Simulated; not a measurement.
## Geometry relaxation of InHg

- system: InHg (R-3m, 2 atoms in the cell)
- method: DFT PBE, scalar-relativistic, plane waves, PAW, no spin polarisation

The structure derives from an entry of the Crystallography Open Database. Figures and captions count atoms from 1; the log counts them from 0 in places.

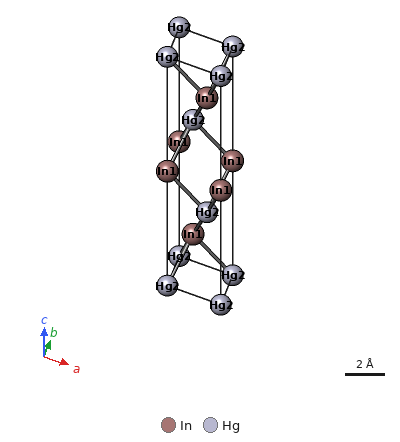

The structure as given in the input (ball-and-stick view of the cell 3 times as large as that of the calculation, set on its symmetry axes, seen at an oblique angle; atoms are numbered from 1 in the order of the input). An atom can appear more than once, as a periodic image.

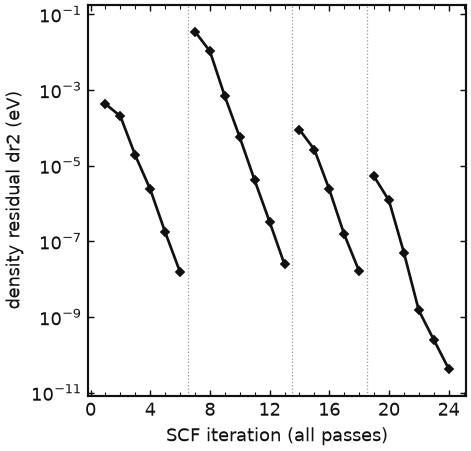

Convergence of the self-consistent field: density residual dr2 against the SCF iteration. The dotted lines part the SCF passes of the relaxation: geometry steps, rejected trials and re-solves on a re-selected basis. The passes take 6, 7, 5 and 6 iterations.

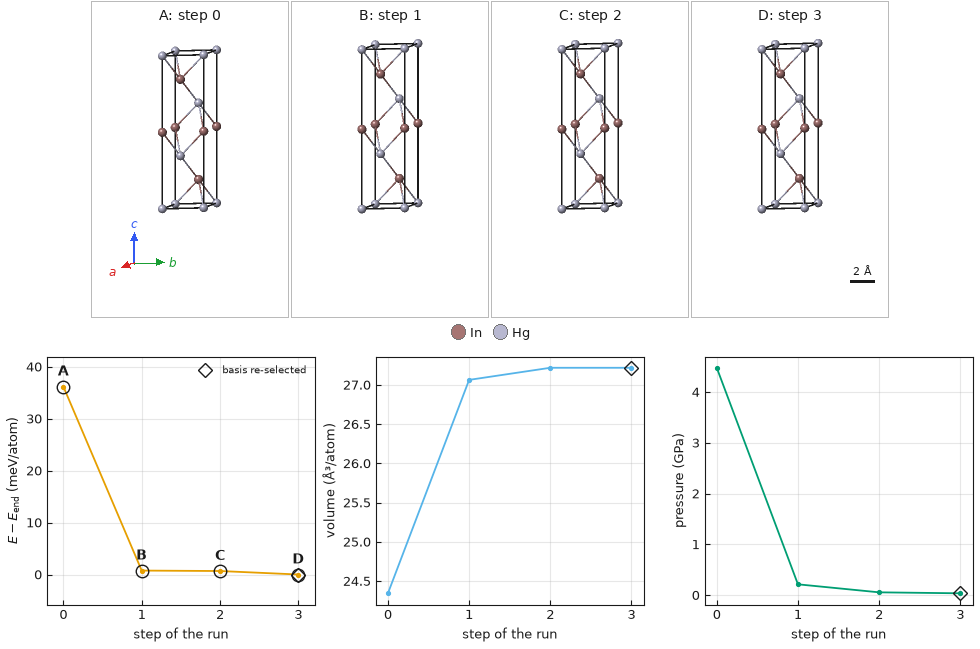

Frames of the relaxation (ball-and-stick view of the cell 3 times as large as that of the calculation, set on its symmetry axes, seen slightly off an axis) above the curves, on which the letters mark them (the first geometry is step 0 here and step 1 in the log).

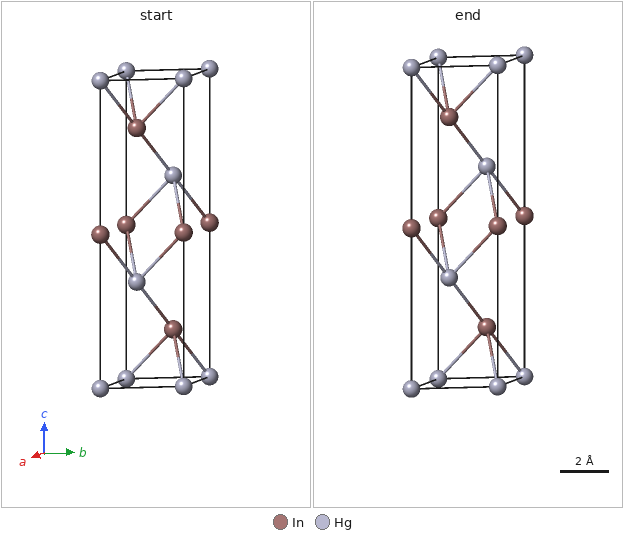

Before (left) and after (right) the relaxation, at one scale (ball-and-stick view of the cell 3 times as large as that of the calculation, set on its symmetry axes, seen slightly off an axis). The energy falls by 35.5 meV per atom in 2 geometry steps. All forces vanish by symmetry, so only the cell relaxes. The pressure goes from 4.48 to 0.04 GPa. The atoms keep their places relative to the cell (all moves are under 0.005 Å). The volume changes by +11.8 %, with a = b 3.592 → 3.718 Å (+3.5 %), c 13.072 → 13.645 Å (+4.4 %). Among the contacts that change: In1–Hg2 3.008 → 3.127 Å. The space group stays R-3m (No. 166). A last SCF at the same geometry on a re-selected plane-wave basis shifts the energy by −0.7 meV per atom. (Atoms are counted from 1 in the order of the input.)

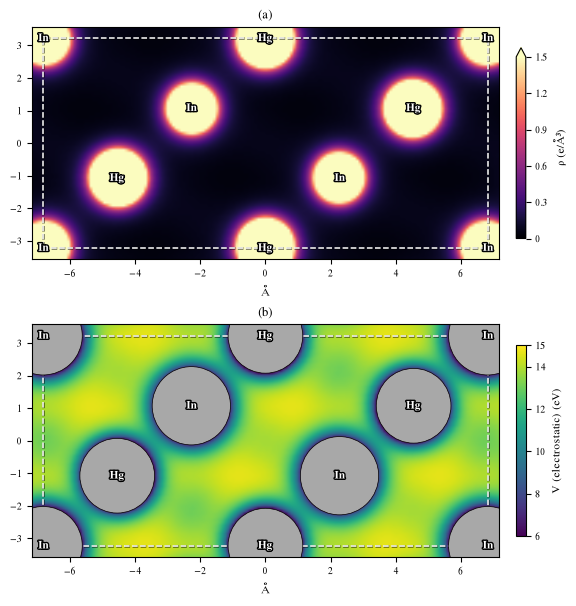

(a) valence charge density (pseudo); (b) electrostatic potential (local pseudopotential plus Hartree) felt by an electron on the (110) plane of the conventional cell. Grey discs, where drawn, cover atomic cores. In–Hg (3.13 Å): ρ is about 0.18 e/Å³ halfway. Away from the nuclei the density in this plane falls to 0.04 e/Å³ at its lowest. Outside the cores the potential energy rises away from the atoms and is highest about 2.3 Å from the nearest atoms; outside the discs it spans about 8 eV, and its zero is arbitrary. In a PAW calculation such maps are meaningful between the atoms, not at the nuclei.

The input and output of the run follow.

The input
```yaml
crystal:
  lattice:
    - [1.796, 1.0369210835, 4.3573333333]
    - [-1.796, 1.0369210835, 4.3573333333]
    - [0.0, -2.0738421669, 4.3573333333]
  atoms:
    - { symbol: In, position: [0.5, 0.5, 0.5] }
    - { symbol: Hg, position: [0.0, 0.0, 0.0] }
basis:
  ecutwfc: 420
kpoints:
  mp_grid: { grid: [12, 12, 12] }
hamiltonian:
  xc: pbe
scf:
  occupations: { method: gaussian, width: 0.1 }
output:
  forces: true
  stress: true
  eigenvalues: true
  write_density: true
  write_potential: true
  elf: true
  volumetric_format: npy
relax:
  adjacent_minimum: "off"
  f_tol: 0.02
  max_steps: 70
  cell: { stress_tol: 0.1 }
```

Launch command:
```bash
dft run input.yaml --threads 2 --pin off --max-ram 5120MiB --backend cpu --events-out ev --progress --plain --runs-dir out
```

Log
```
Engine: dft, x86_64-unknown-linux-gnu
Pseudopotentials: kind: paw
Pseudopotential: In, paw, valence charge 13, recommended cutoff 420 eV (normal), In.paw
Pseudopotential: Hg, paw, valence charge 20, recommended cutoff 420 eV (normal), Hg.paw
Functional definition: PBE
  parameter kappa = 0.804
  parameter beta = 0.06672455060314922
  exchange = pbe_x(kappa = kappa, mu = beta*pi^2/3)
  correlation = pbe_c(beta = beta)
Crystal: 2 atoms, lattice volume = 48.688 Å³
Basis set: ecut = 420 eV, 921 PW (Γ), exchange–correlation on 72×72×72 points (8 copies of the dense FFT grid, shifted against one another)
Bands: 21, of which v1, the nominal top of the filled ones, is band 17 counted from 1 (16 counted from 0)
Symmetry: 12 space group operations
Space group: R-3m (ITA 166), of the structure as read, at distance tolerance 3.7e-5 Å
k-points: 189 of 1728
Non-local potential: In, projectors of the file, l = 0: 2, l = 1: 2, l = 2: 2, l = 3: 2
Non-local potential: Hg, projectors of the file, l = 0: 3, l = 1: 2, l = 2: 2, l = 3: 1
PAW form: soft (Blöchl's): semilocal exchange-correlation on the pseudo side does not see the compensation charge
PAW one-centre angular grid: In, 590 points (default); XC on 64 Gauss nodes
PAW one-centre angular grid: Hg, 590 points (default); XC on 64 Gauss nodes
Initial density: superposition of atomic densities (neutral atoms: chi_scale 0, normalization atom), corrected by the library's trained network
Initial wavefunctions: pseudopotential atomic-orbital guess
Functional: x = pbe(κ = 0.804, μ = 0.2195149727645171), c = pbe(β = 0.06672455060314922)
SCF iter   1: F=—  HF=-19411.245436 eV  |F-HF|=—  |Δ(HF+E_count)|=         —  Δρ=9.06e-4  dr2=4.25e-4  ethr=1.77e-3  ⟨swp⟩=6.0  Hψ=17292  notcnv=0
preconditioner: auto → Kerker (q_TF=auto, 2.557 Å⁻¹)  [metal: Δε(μ)=0.012 eV  Ē_g=14.451 eV  σ=0.100 eV  W_gap=0.07  n_scr=14 (ndim 8)  ℏωp=26.6 eV  f_vac=0.000  D(μ)=1.11/eV (n_scr^D=2)]
SCF iter   2: F=—  HF=-19411.246069 eV  |F-HF|=—  |Δ(HF+E_count)|=   6.32e-4  Δρ=6.20e-4  dr2=2.01e-4  ethr=1.29e-6  ⟨swp⟩=2.7  Hψ=8285  notcnv=0
SCF iter   3: F=—  HF=-19411.246094 eV  |F-HF|=—  |Δ(HF+E_count)|=   2.58e-5  Δρ=1.50e-4  dr2=1.85e-5  ethr=6.08e-7  ⟨swp⟩=2.2  Hψ=4614  notcnv=0
SCF iter   4: F=—  HF=-19411.246092 eV  |F-HF|=—  |Δ(HF+E_count)|=   2.49e-6  Δρ=6.87e-5  dr2=2.36e-6  ethr=5.61e-8  ⟨swp⟩=2.5  Hψ=5323  notcnv=0
SCF iter   5: F=—  HF=-19411.246093 eV  |F-HF|=—  |Δ(HF+E_count)|=   7.25e-7  Δρ=2.04e-5  dr2=1.74e-7  ethr=7.16e-9  ⟨swp⟩=2.0  Hψ=6560  notcnv=0
SCF iter   6: F=-19411.246093 eV  HF=-19411.246093 eV  |F-HF|=1.87e-8  |Δ(HF+E_count)|=   3.99e-8  Δρ=6.15e-6  dr2=1.53e-8  ethr=3.03e-10  ⟨swp⟩=9.6  Hψ=23857  notcnv=0
SCF 1 converged in 6 iterations: F = -19411.246093 eV  dr2 = 1.53e-8
  greatest PAW one-centre occupation: 1.000 electrons in one spin orbital (limit 2), on the Hg atom at site 1 (counted from 0), in its partial waves of l = 0
relax step   1: F+E_penalty+E_count = -19411.24609267 eV  Δ(F+E_penalty+E_count) = +0.000e0 eV  max|allowed force component| = 2.104e-29 eV/Å  Δτ_max = 0.0000 Å  P = +4.477 GPa  Ω = 48.688 Å³  (6 SCF iters, dr2 threshold 1.00e-7 eV, accepted)
Crystal: 2 atoms, lattice volume = 54.127 Å³
Basis set: ecut = 420 eV, 1041 PW (Γ), exchange–correlation on 72×72×72 points (8 copies of the dense FFT grid, shifted against one another)
Initial density: handed on by an earlier stage of this run
Initial wavefunctions: those handed on with the density
iter 1 solved again at ethr=9.93e-5 eV; its pass at ethr=3.10e-3 eV (dr2=3.28e-2 eV) is discarded
SCF iter   1: F=—  HF=-19411.326715 eV  |F-HF|=—  |Δ(HF+E_count)|=         —  Δρ=6.11e-3  dr2=3.46e-2  ethr=9.93e-5  ⟨swp⟩=1.0  Hψ=21982  notcnv=0
preconditioner: auto → Kerker (q_TF=auto, 2.512 Å⁻¹)  [metal: Δε(μ)=0.051 eV  Ē_g=13.961 eV  σ=0.100 eV  W_gap=0.27  n_scr=14 (ndim 8)  ℏωp=25.2 eV  f_vac=0.000  D(μ)=0.99/eV (n_scr^D=2)]
SCF iter   2: F=—  HF=-19411.319544 eV  |F-HF|=—  |Δ(HF+E_count)|=   7.17e-3  Δρ=3.16e-3  dr2=1.05e-2  ethr=9.93e-5  ⟨swp⟩=1.2  Hψ=4132  notcnv=0
SCF iter   3: F=—  HF=-19411.317019 eV  |F-HF|=—  |Δ(HF+E_count)|=   2.52e-3  Δρ=9.65e-4  dr2=6.73e-4  ethr=3.17e-5  ⟨swp⟩=2.0  Hψ=5206  notcnv=0
SCF iter   4: F=—  HF=-19411.316947 eV  |F-HF|=—  |Δ(HF+E_count)|=   7.26e-5  Δρ=1.87e-4  dr2=5.58e-5  ethr=2.04e-6  ⟨swp⟩=2.1  Hψ=5393  notcnv=0
SCF iter   5: F=—  HF=-19411.316938 eV  |F-HF|=—  |Δ(HF+E_count)|=   8.80e-6  Δρ=6.50e-5  dr2=4.07e-6  ethr=1.69e-7  ⟨swp⟩=2.1  Hψ=4970  notcnv=0
SCF iter   6: F=—  HF=-19411.316938 eV  |F-HF|=—  |Δ(HF+E_count)|=   2.40e-8  Δρ=2.19e-5  dr2=3.26e-7  ethr=1.23e-8  ⟨swp⟩=2.3  Hψ=5724  notcnv=0
SCF iter   7: F=-19411.316938 eV  HF=-19411.316938 eV  |F-HF|=1.07e-8  |Δ(HF+E_count)|=   3.85e-9  Δρ=6.78e-6  dr2=2.43e-8  ethr=6.06e-10  ⟨swp⟩=9.6  Hψ=26948  notcnv=0
SCF 2 converged in 7 iterations: F = -19411.316938 eV  dr2 = 2.43e-8
relax step   2: F+E_penalty+E_count = -19411.31693798 eV  Δ(F+E_penalty+E_count) = -7.085e-2 eV  max|allowed force component| = 7.573e-29 eV/Å  Δτ_max = 0.0000 Å  P = +0.213 GPa  Ω = 54.127 Å³  energy of the carried Pulay correction = -1.580e-3 eV  (7 SCF iters, dr2 threshold 2.00e-7 eV, accepted)
Crystal: 2 atoms, lattice volume = 54.436 Å³
Basis set: ecut = 420 eV, 1053 PW (Γ), exchange–correlation on 72×72×72 points (8 copies of the dense FFT grid, shifted against one another)
iter 1 solved again at ethr=1.41e-7 eV; its pass at ethr=3.10e-3 eV (dr2=4.65e-5 eV) is discarded
SCF iter   1: F=—  HF=-19411.317135 eV  |F-HF|=—  |Δ(HF+E_count)|=         —  Δρ=3.03e-4  dr2=8.91e-5  ethr=1.41e-7  ⟨swp⟩=2.3  Hψ=20611  notcnv=0
eigensolver tolerance schedule calibrated: the retry pair's looser diagonalisation under-reported the residual by θ = 0.48 (0.11/decade); ethr = c·dr2/N_el runs at the constant in force after the calibration composes with the one it found (an armed cap, an earlier calibration), c = 8.2e-2
preconditioner: auto → Kerker (q_TF=auto, 2.510 Å⁻¹)  [metal: Δε(μ)=0.014 eV  Ē_g=13.879 eV  σ=0.100 eV  W_gap=0.08  n_scr=14 (ndim 8)  ℏωp=25.2 eV  f_vac=0.000  D(μ)=0.96/eV (n_scr^D=2)]
SCF iter   2: F=—  HF=-19411.317116 eV  |F-HF|=—  |Δ(HF+E_count)|=   1.85e-5  Δρ=1.53e-4  dr2=2.64e-5  ethr=1.41e-7  ⟨swp⟩=2.0  Hψ=4835  notcnv=0
SCF iter   3: F=—  HF=-19411.317109 eV  |F-HF|=—  |Δ(HF+E_count)|=   6.75e-6  Δρ=4.62e-5  dr2=2.34e-6  ethr=6.59e-8  ⟨swp⟩=2.0  Hψ=5147  notcnv=0
SCF iter   4: F=—  HF=-19411.317109 eV  |F-HF|=—  |Δ(HF+E_count)|=   4.23e-7  Δρ=1.10e-5  dr2=1.52e-7  ethr=5.85e-9  ⟨swp⟩=2.3  Hψ=4802  notcnv=0
SCF iter   5: F=-19411.317109 eV  HF=-19411.317109 eV  |F-HF|=5.69e-9  |Δ(HF+E_count)|=   2.62e-8  Δρ=4.22e-6  dr2=1.62e-8  ethr=3.30e-10  ⟨swp⟩=8.0  Hψ=22549  notcnv=0
SCF 3 converged in 5 iterations: F = -19411.317109 eV  dr2 = 1.62e-8
relax step   3: F+E_penalty+E_count = -19411.31710892 eV  Δ(F+E_penalty+E_count) = -1.709e-4 eV  max|allowed force component| = 1.683e-29 eV/Å  Δτ_max = 0.0000 Å  P = +0.055 GPa  Ω = 54.436 Å³  energy of the carried Pulay correction = -1.665e-3 eV  (5 SCF iters, dr2 threshold 1.32e-7 eV, accepted)
Initial wavefunctions: pseudopotential atomic-orbital guess (no wavefunctions were taken with the density)
iter 1 solved again at ethr=3.85e-8 eV; its pass at ethr=3.10e-3 eV (dr2=1.27e-5 eV) is discarded
SCF iter   1: F=—  HF=-19411.317979 eV  |F-HF|=—  |Δ(HF+E_count)|=         —  Δρ=3.53e-4  dr2=5.14e-6  ethr=3.85e-8  ⟨swp⟩=3.6  Hψ=27891  notcnv=0
preconditioner: auto → Kerker (q_TF=auto, 2.510 Å⁻¹)  [metal: Δε(μ)=0.014 eV  Ē_g=13.877 eV  σ=0.100 eV  W_gap=0.08  n_scr=14 (ndim 8)  ℏωp=25.2 eV  f_vac=0.000  D(μ)=0.96/eV (n_scr^D=2)]
SCF iter   2: F=—  HF=-19411.318331 eV  |F-HF|=—  |Δ(HF+E_count)|=   3.52e-4  Δρ=1.79e-4  dr2=1.19e-6  ethr=1.56e-8  ⟨swp⟩=2.8  Hψ=7467  notcnv=0
SCF iter   3: F=—  HF=-19411.318450 eV  |F-HF|=—  |Δ(HF+E_count)|=   1.20e-4  Δρ=2.42e-5  dr2=5.00e-8  ethr=3.59e-9  ⟨swp⟩=2.0  Hψ=6254  notcnv=0
SCF iter   4: F=—  HF=-19411.318452 eV  |F-HF|=—  |Δ(HF+E_count)|=   1.66e-6  Δρ=2.00e-6  dr2=1.48e-9  ethr=1.51e-10  ⟨swp⟩=2.2  Hψ=5645  notcnv=0
SCF iter   5: F=—  HF=-19411.318452 eV  |F-HF|=—  |Δ(HF+E_count)|=   1.32e-8  Δρ=4.92e-7  dr2=2.50e-10  ethr=4.47e-12  ⟨swp⟩=2.2  Hψ=6166  notcnv=0
SCF iter   6: F=-19411.318452 eV  HF=-19411.318452 eV  |F-HF|=2.18e-11  |Δ(HF+E_count)|=  3.64e-11  Δρ=2.07e-7  dr2=4.27e-11  ethr=1.00e-12  ⟨swp⟩=6.0  Hψ=17121  notcnv=0
SCF 4 converged in 6 iterations: F = -19411.318452 eV  dr2 = 4.27e-11
relax step   4: F+E_penalty+E_count = -19411.31845197 eV  Δ(F+E_penalty+E_count) = -1.343e-3 eV  max|allowed force component| = 9.553e-31 eV/Å  Δτ_max = 0.0000 Å  P = +0.036 GPa  Ω = 54.436 Å³  stress off target by 4.34e-2 GPa  SCF on the basis re-selected at this cell (its energy is not comparable with the rows above)  (6 SCF iters)
basis re-selected at this cell: Δ(F+E_penalty+E_count) = -1.343e-3 eV, ΔP = -0.019 GPa vs the last step (what re-selecting the basis moved, of the pressure what is left beyond the Pulay correction that the steps carried, after the strain that the cell walked since its last selection, with what the two solves' SCF thresholds leave and, on support functions, any second-order correction that the steps lacked; it is no measure of the basis error at this ecutwfc). This SCF's stress stands 4.34e-2 GPa from its target on what of the cell is left free (relax.cell.stress_tol is 1.00e-1 GPa) and its largest allowed force component is 9.55e-31 eV/Å (relax.f_tol is 2.00e-2 eV/Å): within both
SCF converged after 6 iterations
Free energy (F): -19411.318452 eV
Harris-Foulkes:  -19411.318452 eV  (|F-HF|=2.18e-11)
Internal energy: -19411.313672 eV  (E = F + TS)
E sigma→0 (E₀):  -19411.316062 eV
Entropy (-TS):   -0.004780 eV (-2.390 meV/atom)
Fermi energy:    11.140254 eV
--- Per-component energies (eV) ---
  E_band       = -477.606301
  E_kinetic    = 844.767261
  E_local      = -4009.970189  (includes V_loc(G=0)·N_el)
  E_nonlocal   = 437.728963
  E_hartree    = 1676.522515
  E_xc         = -436.463488
  E_vxc        = -362.260771  (∫ρ·V_xc dr)
  E_paw        = -14096.522517  (= ΣΔE_a)
  E_vpaw       = -740.917587  (= ΣTr[D̂ρ^β])
  E_aug_tail   = 0.000950  (compensation charges beyond the density's cutoff)
  E_ewald      = -3827.377168
  E_smearing   = -0.004780  (= −TS)
  E_closure    = 0.000000  (closes the sum)
  Σ components = -19411.318452   (vs F -19411.318452, Δ=0.00e0)
--- Forces (eV/Å), atoms counted from 1 ---
  atom   1  In    -0.00000000     0.00000000     0.00000000
  atom   2  Hg     0.00000000     0.00000000     0.00000000
  max |Σ_I F_I| component: 1.84e-30 eV/Å
--- Stress (GPa, compression-positive) ---
        0.032497       0.000000       0.000000
        0.000000       0.032497       0.000000
        0.000000       0.000000       0.043356
  P = ⅓ Tr σ = 0.0361 GPa (0.361 kbar)
--- Band table (eV; the first three rows and the last of 189) ---
  k-point 0: bands = ["-103.9233", "-52.3819", "-52.3429", "-52.3429", "-3.4838", "-3.4733", "-3.4733", "-3.4107", "-3.4107", "2.2044", "3.9297", "4.1758", "4.1758", "4.3379", "4.3379", "10.3254", "11.1516", "17.0347", "17.0347", "20.5194", "20.9084"]
  k-point 1: bands = ["-103.9233", "-52.3818", "-52.3432", "-52.3430", "-3.4802", "-3.4726", "-3.4653", "-3.4144", "-3.4105", "2.3156", "3.9559", "4.1615", "4.2014", "4.3022", "4.3263", "10.2617", "11.4086", "16.1953", "16.9032", "19.9240", "20.0928"]
  k-point 2: bands = ["-103.9233", "-52.3818", "-52.3437", "-52.3432", "-3.4850", "-3.4564", "-3.4442", "-3.4245", "-3.4089", "2.6411", "3.9996", "4.1503", "4.2207", "4.2623", "4.3051", "10.1676", "12.0140", "14.6021", "16.5997", "18.3621", "19.3190"]
  k-point 188: bands = ["-103.9233", "-52.3819", "-52.3429", "-52.3429", "-3.4654", "-3.4645", "-3.4645", "-3.3961", "-3.3961", "3.8057", "4.1128", "4.1128", "4.1625", "4.3025", "4.3025", "4.6726", "18.0094", "18.0094", "19.0096", "19.0096", "19.3953"]
--- Relaxed structure (3 steps of the walk, 3 accepted, 1 SCFs on fresh bases) ---
  F+E_penalty+E_count = -19411.31845197 eV   max|allowed force component| = 9.553e-31 eV/Å   (the final SCF, on the basis selected at the relaxed cell)
  cell:  # Å, volume = 54.4359 Å³
    - [1.858759036492159, 1.0731550300947945, 4.548295860007512]
    - [-1.858759036492159, 1.0731550300947945, 4.548295860007512]
    - [6.198251043746905e-34, -2.1463100601373974, 4.548295860019826]
  atoms:
    - { symbol: In, position: [0.4999999999999999, 0.4999999999999999, 0.49999999999999994] }
    - { symbol: Hg, position: [3.244273067774422e-34, 3.249858193123535e-34, 2.9362973475341162e-34] }
```

Trajectory as extended XYZ (Å, eV, eV/Å), 4 frames, from step=1 to step=4
```
2
Lattice="1.7960 1.0369 4.3573 -1.7960 1.0369 4.3573 0.0000 -2.0738 4.3573" Properties=species:S:1:pos:R:3:forces:R:3 step=1 energy=-19411.24609 pressure_GPa=4.48
In    0.0000    0.0000    6.5360    0.0000   0.0000   0.0000
Hg    0.0000    0.0000    0.0000    0.0000   0.0000   0.0000
2
Lattice="1.8551 1.0710 4.5405 -1.8551 1.0710 4.5405 0.0000 -2.1421 4.5405" Properties=species:S:1:pos:R:3:forces:R:3 step=2 energy=-19411.31694 pressure_GPa=0.21
In    0.0000    0.0000    6.8107    0.0000   0.0000   0.0000
Hg    0.0000    0.0000    0.0000    0.0000   0.0000   0.0000
2
Lattice="1.8588 1.0732 4.5483 -1.8588 1.0732 4.5483 0.0000 -2.1463 4.5483" Properties=species:S:1:pos:R:3:forces:R:3 step=3 energy=-19411.31711 pressure_GPa=0.06
In    0.0000    0.0000    6.8224    0.0000   0.0000   0.0000
Hg    0.0000    0.0000    0.0000    0.0000   0.0000   0.0000
2
Lattice="1.8588 1.0732 4.5483 -1.8588 1.0732 4.5483 0.0000 -2.1463 4.5483" Properties=species:S:1:pos:R:3:forces:R:3 step=4 energy=-19411.31845 pressure_GPa=0.04
In    0.0000    0.0000    6.8224    0.0000   0.0000   0.0000
Hg    0.0000    0.0000    0.0000    0.0000   0.0000   0.0000
```

Key numbers

- outcome: converged
- space group (tolerance 0.01 Å): R-3m (166)
- electrons treated: 33
- free energy: −19411.3185 eV
- Fermi energy: 11.140 eV
- gap on the k-point mesh: none (metallic)
- pressure: 0.04 GPa
- final volume: 54.44 Å³
- largest force (length of the vector) at the end: under 0.001 eV/Å
- final cell: a = 5.029 Å, b = 5.029 Å, c = 5.029 Å, α = 43.38°, β = 43.38°, γ = 43.38°
- hardware: 2 threads of AMD EPYC (Zen 3), 16 GiB of memory available, shared host
- wall time: 30 s (CPU time 58 s)
- peak memory: 0.55 GiB

Notes

Spin–orbit coupling is left out, which matters for Hg.
